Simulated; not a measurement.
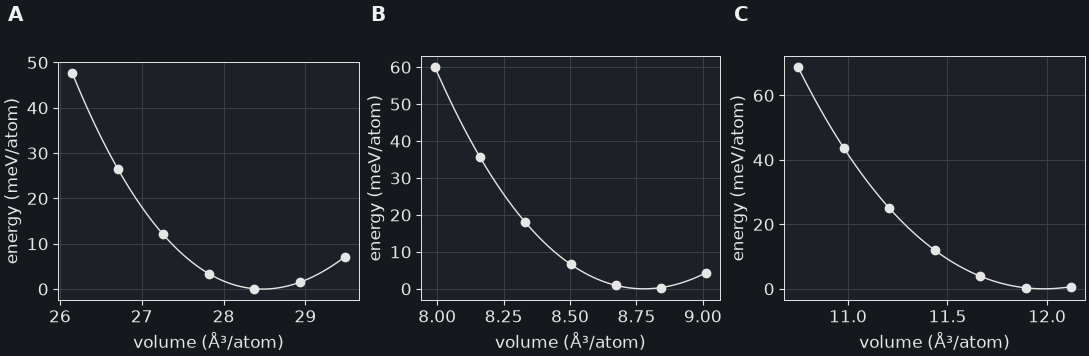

Each panel shows the energy against volume for one of these solids: Al₂O₃, R-3c (No. 167); Cu, P6_3/mmc (No. 194); LaSe, Fm-3m (No. 225).

Calculation: plane-wave DFT, no spin polarisation; energies at scaled volumes of the given cell, shape and fractions fixed, counted from the fit's minimum, third-order Birch-Murnaghan fit. Level: PBE.

Match the panels to the solids.

A is LaSe (energy from 0.08 meV/atom to 47.72 meV/atom, V0 28.48 Å³/atom, B0 68.6 GPa); B is Al₂O₃ (energy from 0.34 meV/atom to 59.98 meV/atom, V0 8.778 Å³/atom, B0 233 GPa); C is Cu (energy from 0.31 meV/atom to 68.72 meV/atom, V0 11.98 Å³/atom, B0 140 GPa).

For Al₂O₃, limits of the calculation: the atomic fractions, and in a volume scan the shape, are frozen while scaling, which makes layered, chain and framework solids too stiff.

For Cu, limits of the calculation: the atomic fractions, and in a volume scan the shape, are frozen while scaling, which makes layered, chain and framework solids too stiff.

Cost: 3 timed runs behind this (PBE equation of state; inputs of 2 to 10 atoms) took 4.7 to 56 s of wall time each, on 1 to 2 threads of Intel Xeon 6975P-C (Granite Rapids) or Intel Xeon at 2.3 GHz. The hosts were shared, and the program was a development build.
